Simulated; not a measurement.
The calculation's input:

```
crystal:
  lattice:
    - [1.5031264451, 0.8678304577, 4.7391101698]
    - [-1.5031264451, 0.8678304577, 4.7391101698]
    - [0.0, -1.7356609154, 4.7391101698]
  atoms:
    - { symbol: W, position: [0.0, 0.0, 0.0] }
    - { symbol: "N", position: [0.26015068, 0.26015068, 0.26015068] }
    - { symbol: "N", position: [0.73984932, 0.73984932, 0.73984932] }
basis:
  ecutwfc: 520.0
kpoints:
  mp_grid: { grid: [15, 15, 15] }
hamiltonian:
  xc: pbe
  dispersion: d3bj
scf:
  occupations: { method: gaussian, width: 0.01 }
output:
  forces: true
  stress: true
  eigenvalues: true
  write_density: true
  write_potential: true
  elf: true
  volumetric_format: npy
relax:
  adjacent_minimum: "off"
  f_tol: 0.005
  max_steps: 80
  cell: { stress_tol: 0.05 }
```

Run with:

```sh
dft run input.yaml --threads 1 --pin off --max-ram 2048MiB --backend cpu --events-out ev --progress --plain --runs-dir out
```

Below, planes, directions and counts refer to the conventional cell (a = 3.01 Å, b = 3.01 Å, c = 14.22 Å, α = 90.00°, β = 90.00°, γ = 120.00°).

The fields are those of the relaxed geometry.

Space group R-3m.

The calculation used an electronic-structure code, DFT PBE+D3(BJ), scalar-relativistic, plane waves, PAW.

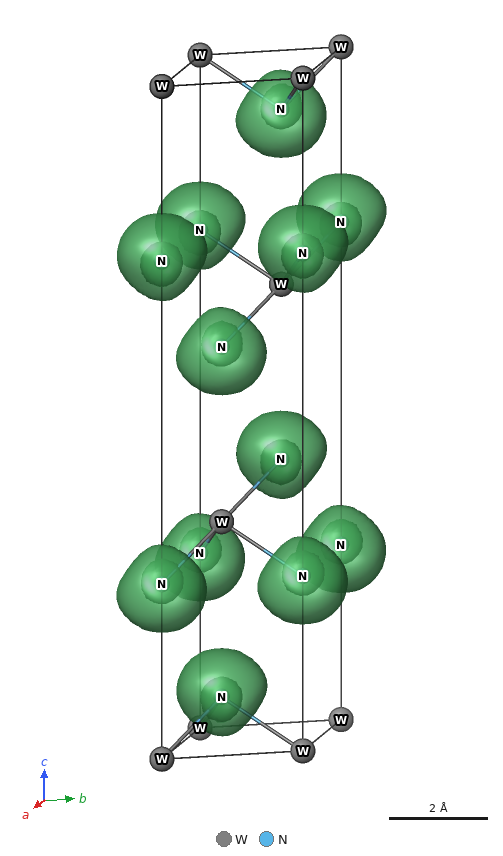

WN2. Isosurface of the electron localisation function at 0.7 (green), seen slightly off an axis. Only the valence region is drawn (cores and ρ < 0.01 e/Å³ removed). Sticks mark near contacts.

Core electrons are frozen (PAW), and the valence fields are smoothed inside the atomic spheres.

> Where are the electrons localised?

The ELF exceeds this value in six regions wrapped around N (the valence shell of each), counted in one cell of 9 atoms. Any copies at cell faces, edges or corners count once. Along the contacts the grid gives the following. W–N (2.02 Å): the ELF peaks at about 0.80 in the valence shell of N, 0.6 Å from its nucleus, and drops to about 0.25 between the two atoms.

The PBE+D3(BJ) cell relaxation behind this (3 atoms in its input) took 16 s of wall time on one thread of AMD EPYC 9R45 (Zen 5), with a peak memory of 0.62 GiB. The host was shared, and the program was a development build.
